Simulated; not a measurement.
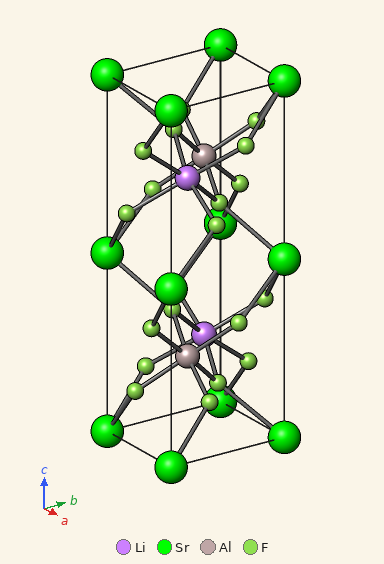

This ball-and-stick model is shown slightly off an axis. The unit cell is outlined; an atom on or near a face, edge or corner is repeated at each equivalent position.

The cell is given by a = 5.060 Å, b = 5.060 Å, c = 10.293 Å, α = 90.00°, β = 90.00°, γ = 120.00°.

Treated as bonds: Al–F up to 2.28 Å, F–Li up to 2.41 Å, F–Sr up to 3.06 Å (cut-off distances).

The composition is SrLiAlF₆.

> What is F bonded to?

Each F has one Al, one Li and one Sr (about 1.8 Å to Al, 2.0 Å to Li, 2.4 Å to Sr).

> Does the bonding give isolated units, chains, sheets or a framework?

With all bonds counted the structure is a three-dimensional framework. Leaving out the bonds to Li and Sr, what remains is separate AlF6 groups.

The starting point was a structure listed in the Materials Project. The atoms were relaxed in a fixed cell with DFT r2SCAN, scalar-relativistic, plane waves, PAW.

Cost: the r2SCAN relaxation behind this (18 atoms in its input) took 29 s of wall time on 8 threads of Arm Neoverse V1, with a peak memory of 1.3 GiB. The host was shared, so the time is rough. The program was a development build.
